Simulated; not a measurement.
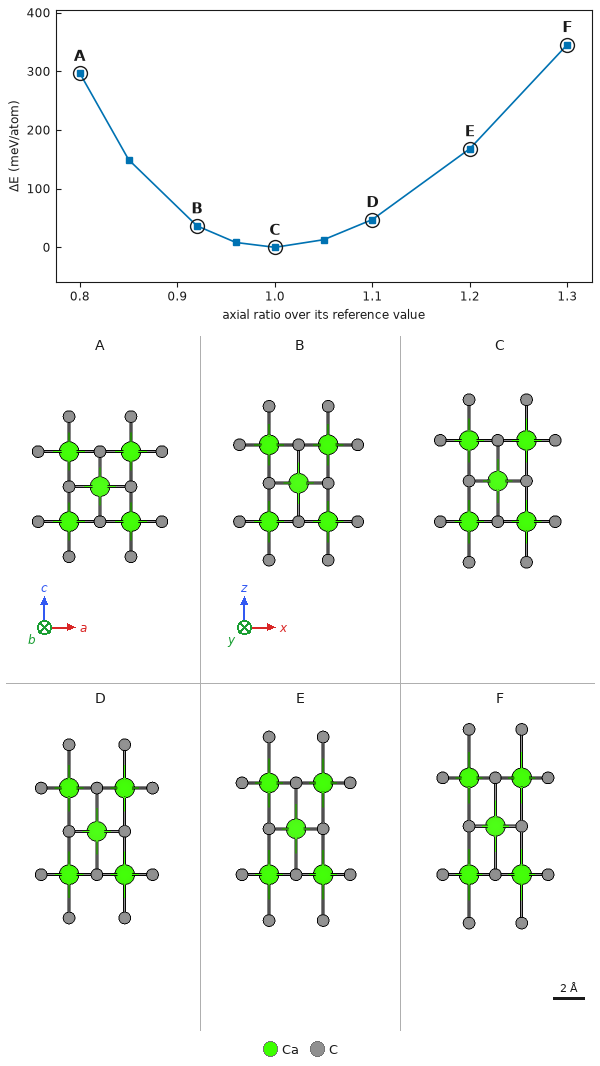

A scan of crystalline CaC2 (Immm): the ratio of the cell's length along z to its lengths across, counted as 1 for the reference, is changed at fixed volume (a c/a path), with the atoms kept at their fractional coordinates. x, y and z are the Cartesian axes of the input. The lettered frames are marked on the plot. Style: ball-and-stick. Shown: the conventional cell (2 times the calculation's cell), along the b axis. Lengths and directions refer to the drawn axes.

Level of theory: DFT PBEsol, scalar-relativistic, plane waves, PAW. Set-up: plane-wave cutoff 420 eV; k-point mesh 10 × 10 × 10; occupations gaussian; smearing width 0.05 eV; no spin polarisation. Energies (free energies at the smearing named) are counted from the cell as listed in its source, which wasn't relaxed.

Describe the profile.

Of the computed points the lowest is at the relative ratio 1.00, 0 meV/atom. The end points stand at 297 meV/atom (0.80) and 346 meV/atom (1.30). The unrelaxed reference is under a pressure of −2.4 GPa. The distortion keeps the space group Immm. At the relative ratio 1.30 the cell of the drawing goes a 3.790 → 3.472 Å, b 4.887 → 4.477 Å, c 5.360 → 6.385 Å.

The computed points:

| axial ratio over its reference value | ΔE (meV/atom) |
| --- | --- |
| 0.80 | 297 |
| 0.85 | 149 |
| 0.92 | 37 |
| 0.96 | 8 |
| 1.00 | 0 |
| 1.05 | 13 |
| 1.10 | 47 |
| 1.20 | 168 |
| 1.30 | 346 |

Timing: 9 of the runs behind this (PBEsol single point; inputs of 3 atoms) took 4.9 to 6.1 s of wall time each (median 5.1 s), on one thread (processor not recorded). The program was a development build.
